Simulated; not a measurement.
**W2C: a trial structure relaxed**

Aim: relax a trial structure of W2C and see where it ends.

Computed with an electronic-structure code (DFT PBE, scalar-relativistic, plane waves, PAW, unless a step's input says otherwise).

### 1 Starting point

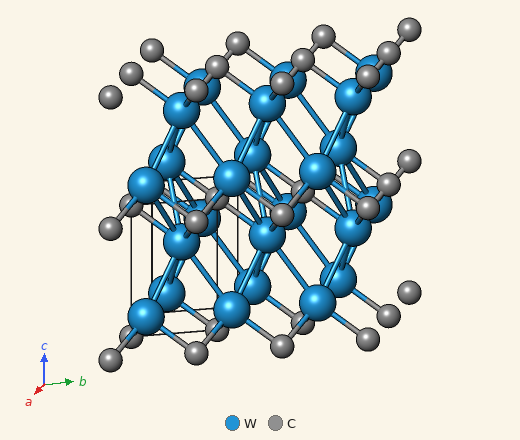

Start, viewed slightly off an axis; tungsten blue, carbon grey. 2×3×2 cells are drawn. Atoms on the faces are drawn again on the opposite ones.

Structure file:

```cif
data_structure
_symmetry_space_group_name_H-M 'P 1'
_symmetry_Int_Tables_number 1
_cell_length_a 3.0700
_cell_length_b 3.0700
_cell_length_c 4.6784
_cell_angle_alpha 90.000
_cell_angle_beta 90.000
_cell_angle_gamma 120.000
_cell_volume 38.19
loop_
_atom_site_label
_atom_site_type_symbol
_atom_site_fract_x
_atom_site_fract_y
_atom_site_fract_z
_atom_site_occupancy
W1 W 0.33333 0.66667 0.74633 1
W2 W 0.66667 0.33333 0.25367 1
C1 C 0.00000 0.00000 0.00000 1
```

The start is a polymorph listed in a database, not an invented cell.

### 2 A first look at the guess

File input.yaml:

```yaml
crystal:
  lattice:
    - [3.07004564, 0.0, 0.0]
    - [-1.53502282, 2.65873752, 0.0]
    - [0.0, 0.0, 4.67842817]
  atoms:
    - { symbol: W, position: [0.33333333, 0.66666667, 0.74633098] }
    - { symbol: W, position: [0.66666667, 0.33333333, 0.25366902] }
    - { symbol: C, position: [0.0, 0.0, 0.0] }
basis:
  ecutwfc: 420
kpoints:
  mp_grid: { grid: [6, 6, 4] }
hamiltonian:
  xc: pbe
scf:
  occupations: { method: gaussian, width: 0.1 }
  lower_state_search: "off"
output:
  forces: true
  stress: true
  eigenvalues: true
```

On the command line:

```
> dft run input.yaml --threads 1 --pin off --max-ram 2560MiB --backend cpu --events-out ev --progress --plain --runs-dir out
```

Output, shortened:

```text
Warning: RAYON_NUM_THREADS=1 ignored (pool sized by the plan → 1); use --threads N
[...]
Pseudopotentials: kind: paw
Pseudopotential: W, paw, valence charge 14, recommended cutoff 420 eV (normal), W.paw
Pseudopotential: C, paw, valence charge 4, recommended cutoff 420 eV (normal), C.paw
Functional definition: PBE
[...]
Crystal: 3 atoms, lattice volume = 38.187 Å³
Basis set: ecut = 420 eV, 735 PW (Γ), exchange–correlation on 48×48×64 points (8 copies of the dense FFT grid, shifted against one another)
Bands: 20, of which v1, the nominal top of the filled ones, is band 16 counted from 1 (15 counted from 0)
Symmetry: 12 space group operations
Space group: P-3m1 (ITA 164), of the structure as read, at distance tolerance 3.4e-5 Å
[...]
E sigma→0 (E₀):  -21020.477192 eV
Entropy (-TS):   -0.007513 eV (-2.504 meV/atom)
Fermi energy:    21.385395 eV
[...]
--- Forces (eV/Å), atoms counted from 1 ---
  atom   1  W      0.00000000     0.00000000     0.17159727
  atom   2  W      0.00000000    -0.00000000    -0.17159727
  atom   3  C      0.00000000     0.00000000     0.00000000
[...]
--- Stress (GPa, compression-positive) ---
       -1.346244       0.000000      -0.000000
        0.000000      -1.346244      -0.000000
       -0.000000      -0.000000      -2.936752
  P = ⅓ Tr σ = -1.8764 GPa (-18.764 kbar)
--- Band table (eV; the first three rows and the last of 24) ---
  k-point 0: bands = ["-53.4027", "-53.3267", "-18.1000", "-17.5103", "-17.5103", "-17.3758", "-17.3758", "-17.2118", "6.7367", "12.9346", "15.9170", "15.9170", "17.3546", "19.8720", "19.9850", "19.9850", "20.2744", "20.2744", "21.8918", "21.8919"]
[...]
```

It took 0.68 s on 1 thread of Intel Xeon 6975P-C (Granite Rapids), shared host; peak memory 0.34 GiB.

The probe gives pressure -1.9 GPa, largest force 0.17 eV/Å, gap on this mesh none (metal). The relaxation goes to the converged mesh at once.

(Continued in part 2 of 3.)
